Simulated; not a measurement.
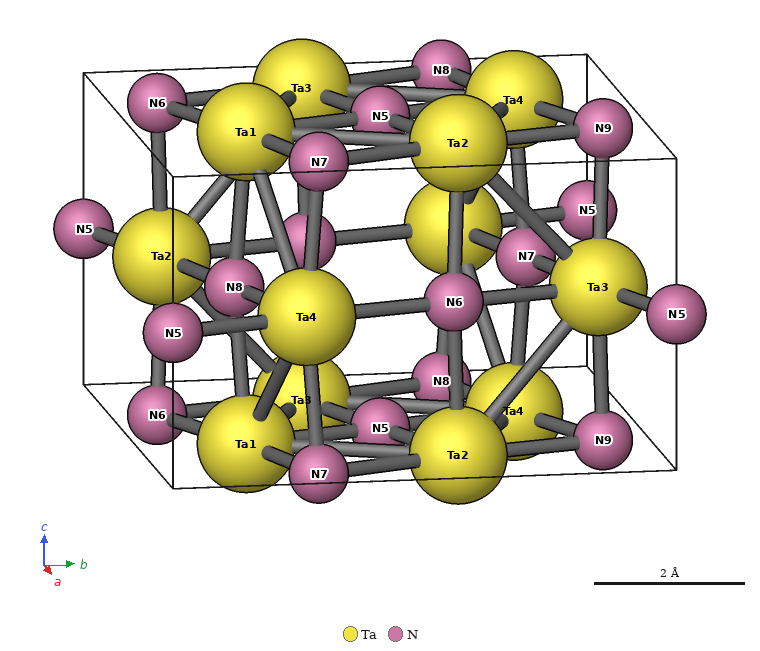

Fig. 1: The structure (ball-and-stick view of the cell 2 times as large as that of the calculation, set on its symmetry axes, seen slightly off an axis; atoms are numbered from 1 in the order of the input). An atom can appear more than once, as a periodic image.

# Single-point calculation, with input and output: Ta4N5

- system: Ta4N5 (I4/m, 9 atoms in the cell)
- method: DFT PBEsol, scalar-relativistic, plane waves, PAW, no spin polarisation

The structure derives from a Materials Project entry. Figures and captions count atoms from 1; the log counts them from 0 in places.

**Input**
```yaml
crystal:
  lattice:
    - [-3.4127997728, 3.4127997728, 2.1268887573]
    - [3.4127997728, -3.4127997728, 2.1268887573]
    - [3.4127997728, 3.4127997728, -2.1268887573]
  atoms:
    - { symbol: Ta, position: [0.7843847851, 0.6048724998, 0.3892572849] }
    - { symbol: Ta, position: [0.3951275002, 0.7843847851, 0.1795122853] }
    - { symbol: Ta, position: [0.6048724998, 0.2156152149, 0.8204877147] }
    - { symbol: Ta, position: [0.2156152149, 0.3951275002, 0.6107427151] }
    - { symbol: "N", position: [0.5, 0.5, 0.0] }
    - { symbol: "N", position: [0.9081725663, 0.3059167657, 0.214089332] }
    - { symbol: "N", position: [0.6940832343, 0.9081725663, 0.6022558006] }
    - { symbol: "N", position: [0.3059167657, 0.0918274337, 0.3977441994] }
    - { symbol: "N", position: [0.0918274337, 0.6940832343, 0.785910668] }
basis:
  ecutwfc: 420
kpoints:
  mp_grid: { grid: [12, 12, 12] }
hamiltonian:
  xc: pbesol
scf:
  occupations: { method: gaussian, width: 0.15 }
output:
  forces: true
  stress: true
  eigenvalues: true
  write_density: true
  write_potential: true
  elf: true
  volumetric_format: npy
```

Machine: 2 threads of AMD EPYC (Zen 3), 189 GiB of memory available, shared host.

Run as:
```bash
dft run input.yaml --threads 2 --pin off --max-ram 5120MiB --backend cpu --events-out ev --progress --plain --runs-dir out
```

**Log**
```
Engine: dft, x86_64-unknown-linux-gnu
Pseudopotentials: kind: paw
Pseudopotential: Ta, paw, valence charge 13, recommended cutoff 420 eV (normal), Ta.paw
Pseudopotential: N, paw, valence charge 5, recommended cutoff 420 eV (normal), N.paw
Functional definition: PBEsol
  exchange = pbesol_x
  correlation = pbesol_c
Crystal: 9 atoms, lattice volume = 99.089 Å³
Basis set: ecut = 420 eV, 1955 PW (Γ), exchange–correlation on 72×72×72 points (8 copies of the dense FFT grid, shifted against one another)
Bands: 48, of which v1, the nominal top of the filled ones, is band 39 counted from 1 (38 counted from 0)
Symmetry: 8 space group operations
Space group: I4/m (ITA 87), of the structure as read, at distance tolerance 4.6e-5 Å
k-points: 242 of 1728
Non-local potential: Ta, projectors of the file, l = 0: 3, l = 1: 2, l = 2: 2, l = 3: 1
Non-local potential: N, projectors of the file, l = 0: 2, l = 1: 2, l = 2: 1
PAW form: soft (Blöchl's): semilocal exchange-correlation on the pseudo side does not see the compensation charge
PAW frozen core: Ta, regenerated for the run's functional, and the local potential with it (the file was generated under x = pbe(κ = 0.804, μ = 0.2195149727645171), c = pbe(β = 0.06672455060314922))
PAW frozen core: N, regenerated for the run's functional, and the local potential with it (the file was generated under x = pbe(κ = 0.804, μ = 0.2195149727645171), c = pbe(β = 0.06672455060314922))
PAW one-centre angular grid: Ta, 590 points (default); XC on 64 Gauss nodes
PAW one-centre angular grid: N, 110 points (default); XC on 64 Gauss nodes
Initial density: superposition of atomic densities (neutral atoms: chi_scale 0, normalization atom), corrected by the library's trained network
Initial wavefunctions: pseudopotential atomic-orbital guess
Functional: x = pbesol(κ = 0.804, μ = 0.12345679012345678), c = pbesol(β = 0.046)
SCF iter   1: F=—  HF=-41129.772347 eV  |F-HF|=—  |Δ(HF+E_count)|=         —  Δρ=1.58e-2  dr2=2.44e-1  ethr=1.77e-3  ⟨swp⟩=6.4  Hψ=46805  notcnv=0
preconditioner: auto → LDOS  [metal: Δε(μ)=0.007 eV  Ē_g=9.674 eV  σ=0.150 eV  W_gap=0.03  n_scr=36 (ndim 8)  ℏωp=25.0 eV  f_vac=0.017  D(μ)=1.34/eV (n_scr^D=4)  β→1.0]
SCF iter   2: F=—  HF=-41129.873662 eV  |F-HF|=—  |Δ(HF+E_count)|=   1.01e-1  Δρ=2.42e-2  dr2=6.79e-1  ethr=3.18e-4  ⟨swp⟩=2.7  Hψ=21067  notcnv=0  defer=634  recentre
SCF iter   3: F=—  HF=-41129.720791 eV  |F-HF|=—  |Δ(HF+E_count)|=   1.53e-1  Δρ=3.87e-3  dr2=1.59e-2  ethr=3.18e-4  ⟨swp⟩=2.2  Hψ=18161  notcnv=0  defer=634
SCF iter   4: F=—  HF=-41129.718095 eV  |F-HF|=—  |Δ(HF+E_count)|=   2.70e-3  Δρ=7.97e-4  dr2=3.41e-4  ethr=2.07e-5  ⟨swp⟩=2.0  Hψ=17937  notcnv=0  defer=59
SCF iter   5: F=—  HF=-41129.718162 eV  |F-HF|=—  |Δ(HF+E_count)|=   6.75e-5  Δρ=1.23e-4  dr2=9.19e-6  ethr=4.43e-7  ⟨swp⟩=2.0  Hψ=16398  notcnv=0  defer=57
SCF iter   6: F=—  HF=-41129.718164 eV  |F-HF|=—  |Δ(HF+E_count)|=   1.85e-6  Δρ=2.73e-5  dr2=8.39e-7  ethr=1.19e-8  ⟨swp⟩=2.9  Hψ=24646  notcnv=0  defer=50
SCF iter   7: F=-41129.718164 eV  HF=-41129.718164 eV  |F-HF|=2.77e-8  |Δ(HF+E_count)|=   1.79e-7  Δρ=7.65e-6  dr2=5.02e-8  ethr=1.30e-10  ⟨swp⟩=16.8  Hψ=94304  notcnv=0
SCF 1 converged in 7 iterations: F = -41129.718164 eV  dr2 = 5.02e-8
  greatest PAW one-centre occupation: 1.000 electrons in one spin orbital (limit 2), on the Ta atom at site 2 (counted from 0), in its partial waves of l = 0
```

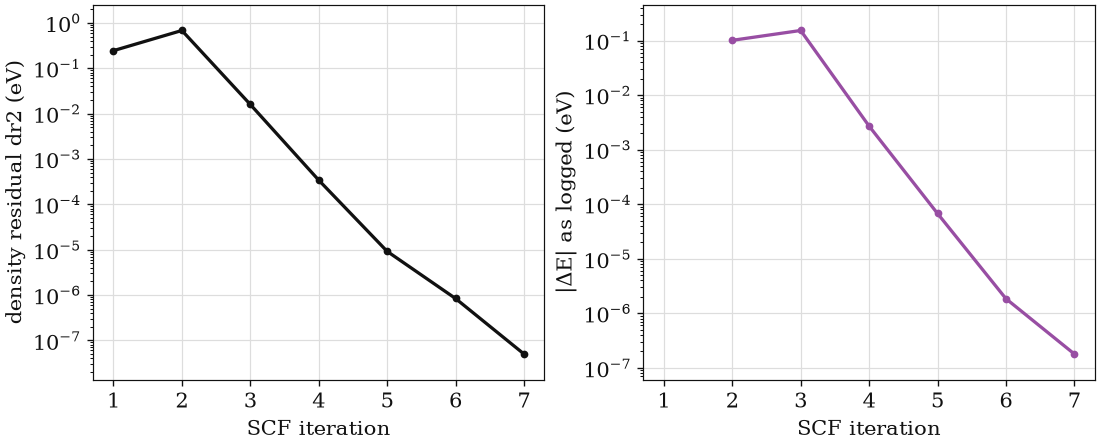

Fig. 2: Convergence of the self-consistent field: density residual dr2 and size of the energy change against the SCF iteration. The residual comes down, with one marked jump up, by a factor of about 3, at step 2.

```
SCF converged after 7 iterations
Free energy (F): -41129.718164 eV
Harris-Foulkes:  -41129.718164 eV  (|F-HF|=2.77e-8)
Internal energy: -41129.702871 eV  (E = F + TS)
E sigma→0 (E₀):  -41129.710518 eV
Entropy (-TS):   -0.015293 eV (-1.699 meV/atom)
Fermi energy:    18.276739 eV
--- Per-component energies (eV) ---
  E_band       = -338.990268
  E_kinetic    = 2126.087315
  E_local      = -3200.443784  (includes V_loc(G=0)·N_el)
  E_nonlocal   = 297.330698
  E_hartree    = 1099.296716
  E_xc         = -1170.253175
  E_vxc        = -1201.454643  (∫ρ·V_xc dr)
  E_paw        = -33704.173728  (= ΣΔE_a)
  E_vpaw       = -559.109348  (= ΣTr[D̂ρ^β])
  E_aug_tail   = 0.001131  (compensation charges beyond the density's cutoff)
  E_ewald      = -6578.543124
  E_core_change = 0.995080  (= ΣΔE_core)
  E_smearing   = -0.015293  (= −TS)
  E_closure    = 0.000000  (closes the sum)
  Σ components = -41129.718164   (vs F -41129.718164, Δ=0.00e0)
--- Forces (eV/Å), atoms counted from 1 ---
  atom   1  Ta    -0.01211969     0.01440309    -0.00000000
  atom   2  Ta     0.01440309     0.01211969    -0.00000000
  atom   3  Ta    -0.01440309    -0.01211969     0.00000000
  atom   4  Ta     0.01211969    -0.01440309    -0.00000000
  atom   5  N     -0.00000000     0.00000000    -0.00000000
  atom   6  N      0.01945932     0.01375665     0.00000000
  atom   7  N      0.01375665    -0.01945932     0.00000000
  atom   8  N     -0.01375665     0.01945932     0.00000000
  atom   9  N     -0.01945932    -0.01375665     0.00000000
  max |Σ_I F_I| component: 3.47e-18 eV/Å
--- Stress (GPa, compression-positive) ---
       -0.220511       0.000000       0.000000
       -0.000000      -0.220511       0.000000
        0.000000      -0.000000       0.406443
  P = ⅓ Tr σ = -0.0115 GPa (-0.115 kbar)
--- Band table (eV; the first three rows and the last of 242) ---
  k-point 0: bands = ["-50.7909", "-50.7162", "-50.7108", "-50.7108", "-17.7130", "-17.7083", "-17.5587", "-17.5587", "-17.5506", "-17.5506", "-17.3711", "-17.2288", "-17.1799", "-17.1359", "-17.0133", "-17.0133", "0.4627", "2.3104", "2.3104", "2.7605", "3.0951", "11.0045", "11.0045", "11.4701", "11.6789", "11.9243", "12.5173", "12.5173", "12.6820", "12.6871", "13.2922", "13.2922", "13.9308", "15.6542", "15.7543", "15.7543", "16.9641", "16.9641", "17.2959", "18.8612", "19.1676", "19.3849", "19.3849", "19.8820", "19.8820", "20.0620", "20.7201", "21.8888"]
  k-point 1: bands = ["-50.7898", "-50.7195", "-50.7107", "-50.7086", "-17.7195", "-17.7001", "-17.5685", "-17.5579", "-17.5510", "-17.5457", "-17.3616", "-17.2221", "-17.1809", "-17.1376", "-17.0246", "-17.0133", "0.5052", "2.2694", "2.3098", "2.7394", "3.1083", "10.9147", "10.9375", "11.6072", "11.6957", "11.9012", "12.4766", "12.6362", "12.6906", "12.8250", "13.2842", "13.3257", "13.8567", "15.5133", "15.5726", "15.6963", "16.9179", "16.9510", "17.4246", "18.6333", "19.1258", "19.4057", "19.7444", "19.7986", "19.8758", "20.2358", "20.8453", "21.9700"]
  k-point 2: bands = ["-50.7867", "-50.7256", "-50.7105", "-50.7059", "-17.7353", "-17.6723", "-17.5942", "-17.5749", "-17.5521", "-17.5151", "-17.3377", "-17.2060", "-17.1834", "-17.1429", "-17.0572", "-17.0132", "0.6286", "2.1699", "2.3070", "2.6771", "3.1274", "10.7749", "10.8317", "11.7437", "11.8037", "11.9269", "12.4701", "12.7138", "12.8460", "13.0926", "13.2609", "13.4255", "13.7004", "14.9706", "15.3761", "15.5570", "16.7193", "16.8878", "17.6647", "18.4827", "19.1493", "19.4868", "19.5479", "19.8814", "20.3634", "20.4859", "21.1677", "22.1389"]
  k-point 241: bands = ["-50.7487", "-50.7487", "-50.7198", "-50.7119", "-17.7497", "-17.7219", "-17.5971", "-17.4950", "-17.4950", "-17.3755", "-17.2857", "-17.2857", "-17.2391", "-17.2391", "-17.1142", "-16.9937", "1.8370", "1.9848", "1.9848", "2.1994", "2.8149", "10.8401", "10.8401", "11.2282", "11.2365", "12.3175", "13.4080", "13.4080", "13.4293", "13.4643", "13.4802", "13.5581", "13.5581", "14.3675", "14.8093", "14.8093", "15.0668", "16.3103", "16.5537", "17.7463", "17.7463", "20.8934", "21.1080", "21.1080", "21.6111", "21.6679", "21.6679", "21.7926"]
```

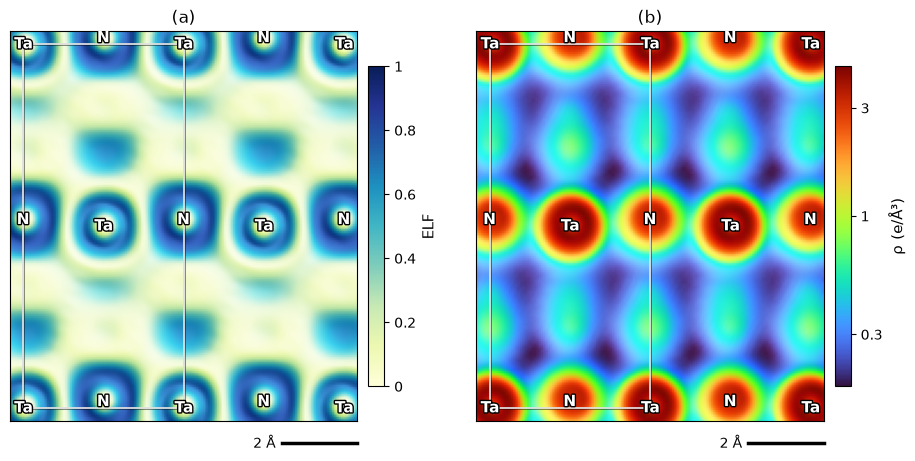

Fig. 3: (a) ELF; (b) valence electron density on the (110) plane of the conventional cell. Ta–N (2.13 Å): ρ at the midpoint is about 0.65 e/Å³; the ELF is about 0.20 at the midpoint; a polar contact without a shared pair, in a metal. Away from the nuclei the density in this plane falls to 0.18 e/Å³ at its lowest. The strong features right at Ta lie inside the PAW spheres (semicore, d or f shells) and say nothing about bonding. In a PAW calculation such maps are meaningful between the atoms, not at the nuclei.

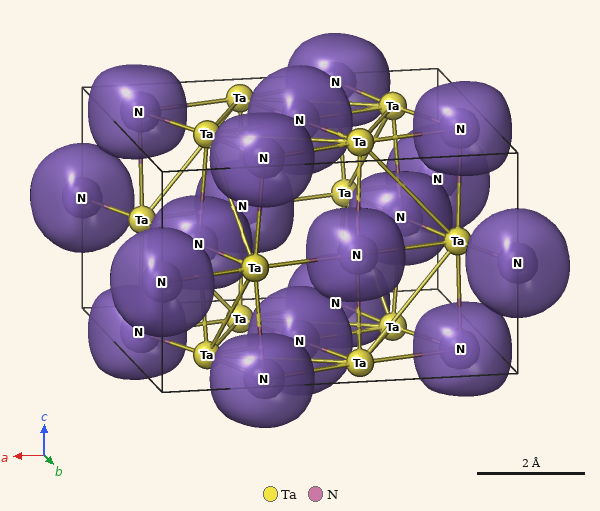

Fig. 4: Isosurface of the ELF at 0.6 (purple), seen at an oblique angle. Only the valence region is drawn (cores and ρ < 0.01 e/Å³ removed). Sticks mark near contacts. The outline is the cell set on symmetry axes. Along the contacts the grid gives the following. Ta–N (2.07 Å): the ELF peaks at about 0.80 in the valence shell of N, 0.6 Å from its nucleus, and drops to about 0.20 between the two atoms; a polar contact without a shared pair, in a metal. Ta–Ta (2.93 Å): the ELF is about 0.30 at the midpoint (no shared electron pair).

**Key numbers**

```csv
quantity,value
outcome,converged
space group (tolerance 0.01 Å),I4/m (87)
electrons treated,77
free energy,−41129.7182 eV
Fermi energy,18.277 eV
gap on the k-point mesh,none (metallic)
pressure,−0.01 GPa
largest force (length of the vector),0.024 eV/Å
wall time,1.8 min (CPU time 3.1 min)
peak memory,0.96 GiB
```

**Remarks**

Spin–orbit coupling is left out, which matters for Ta. The cell holds an odd number of electrons but the run has no spin polarisation.
